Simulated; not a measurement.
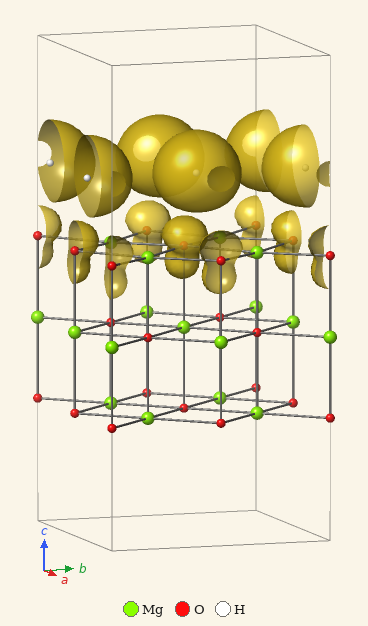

Mg3HO3 (slab). Isosurfaces of the spin density (up minus down) at +0.03 (yellow) and −0.03 e/Å³ (cyan), seen slightly off an axis. Sticks mark near contacts.

A point of a scan over the structure, not its minimum; not relaxed (largest force 0.6 eV/Å); PAW files of the earlier set (soft_1); spin-polarised.

Method: DFT PBEsol, scalar-relativistic, plane waves, PAW.

In a PAW calculation such maps are meaningful between the atoms, not at the nuclei.

Describe the spin distribution.

The largest spin moments sit on H: +0.6 μB in one cell of 7 atoms, with smaller moments on other sites: O (up to +0.13 μB): a single local moment. The cell of the calculation (7 atoms) carries 1.0 μB of net spin moment. Only one sign reaches the isovalue.

Cost: the PBEsol single point behind this (7 atoms in its input) took 16 s (wall time) on one thread of AMD EPYC 9R45 (Zen 5), with a peak memory of 0.53 GiB. The host was shared, so the time is rough. The program was a development build.
